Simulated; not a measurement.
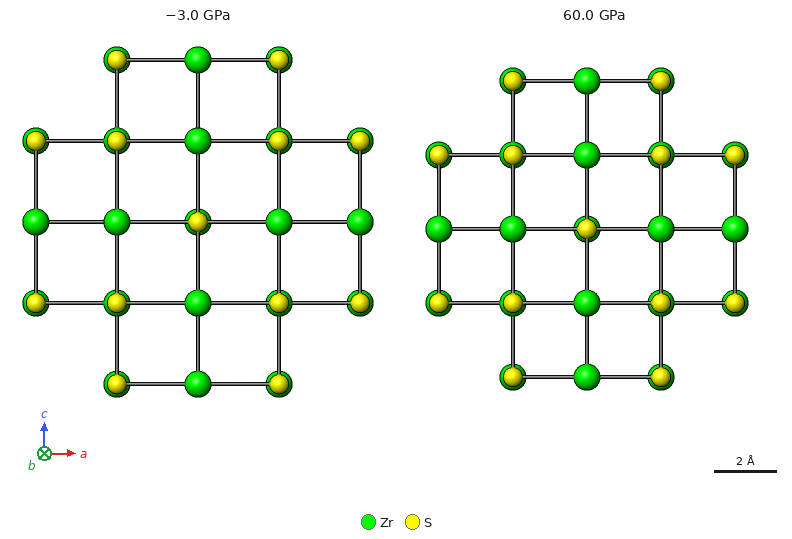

Solid ZrS (set up in Fm-3m), relaxed (cell and atoms) at several target pressures. The picture shows the first and the last member. Style: ball-and-stick. Shown: the conventional cell (4 times the calculation's cell), along the b axis. Lengths and directions refer to the drawn axes.

Computed with an electronic-structure code: DFT r2SCAN, scalar-relativistic, plane waves, PAW. Set-up: plane-wave cutoff 500 eV; k-point mesh 14 × 14 × 14 at −3.0 to 30.0, 16 × 16 × 16 at 60.0 GPa; occupations gaussian; smearing width 0.1 eV; no spin polarisation; cell and atoms relaxed; force threshold 0.008 eV/Å.

```tsv
pressure (GPa)	volume (Å³/atom)	a (Å)
−3.0	18.232	5.264
0.0	17.830	5.225
3.0	17.465	5.189
8.0	16.939	5.136
15.0	16.321	5.073
30.0	?	?
60.0	13.890	4.808
```

Question: Estimate the missing row from the others, and compare with the calculation.

Answer: Murnaghan's form V = V₀(1 + B′P/B₀)^(−1/B′), with V₀ = 17.830 Å³ from the row at zero pressure, fits the other rows with B₀ = 141 GPa and B′ = 3.94 (largest miss 0.007 Å³). At 30.0 GPa it gives 17.830 × (1 + 3.94 × 30.0/141)^(−1/3.94) = 15.277 Å³ per atom. The calculation gives 15.295 Å³/atom (a = 4.965 Å). The estimate is 0.018 Å³/atom too low. From the first member to the last: Zr–Zr 3.722 → 3.399 Å, S–Zr 2.632 → 2.404 Å.

The whole series:

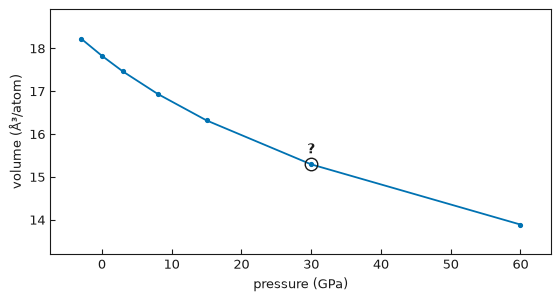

Cost: 7 of the runs behind this (inputs of 2 atoms) needed 22 to 36 s of wall time each (median 24 s), on one thread of Arm Neoverse V2 (where recorded). For example: r2SCAN cell relaxation, 30 s. Some hosts were shared, so the times are rough. The program was a development build.
